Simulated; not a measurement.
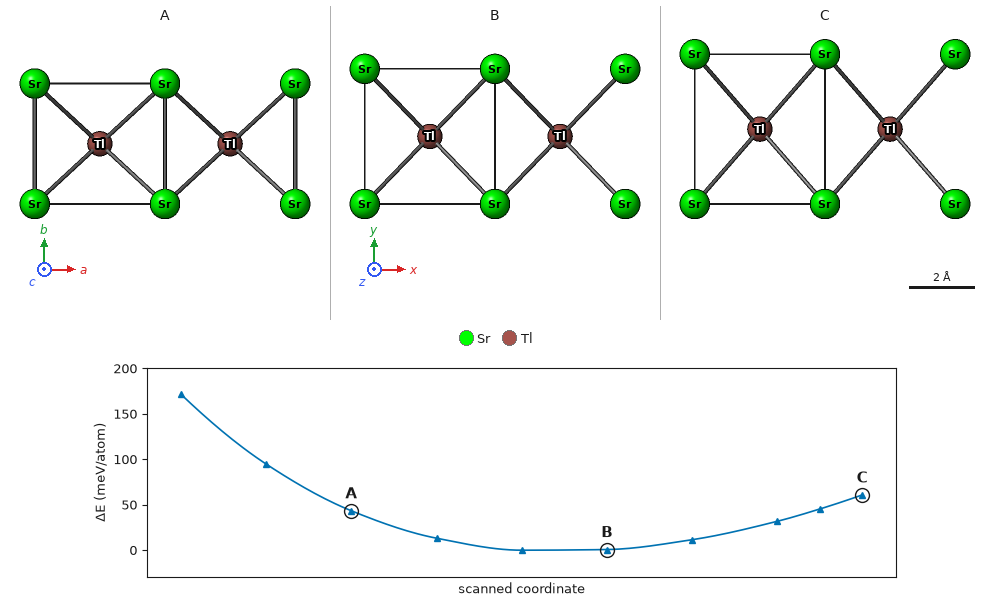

A scan of a crystal of SrTl (Pm-3m) along one coordinate. x, y and z are the Cartesian axes of the input. A ball-and-stick model of the cell of the calculation, repeated 2 × 1 × 2 with one cell outlined, seen along the c axis.

Theory: DFT r2SCAN, scalar-relativistic, plane waves, PAW. Set-up: plane-wave cutoff 500 eV; k-point mesh 12 × 12 × 12; occupations gaussian; smearing width 0.15 eV; no spin polarisation. Energies (free energies at the smearing named) are counted from the cell as listed in its source, which wasn't relaxed.

Question: What is being scanned?

Answer: The cell is strained along y alone, with the atoms kept at their fractional coordinates. In the frames the strain is −0.075 (A), 0.0375 (B), 0.15 (C). The lowest computed point lies at the strain 0.00 (0.0 meV/atom). The unrelaxed reference is under a pressure of 0.7 GPa, which tilts the curve. The distortion takes the space group from Pm-3m to P4/mmm. At the strain −0.15 the cell of the drawing goes b 4.032 → 3.427 Å.

Time and hardware: 10 of the runs behind this (r2SCAN single point; inputs of 2 atoms) needed 16 to 45 s of wall time each (median 31 s), on one thread of Arm Neoverse V1. The hosts were shared, so the times are rough. The program was a development build.
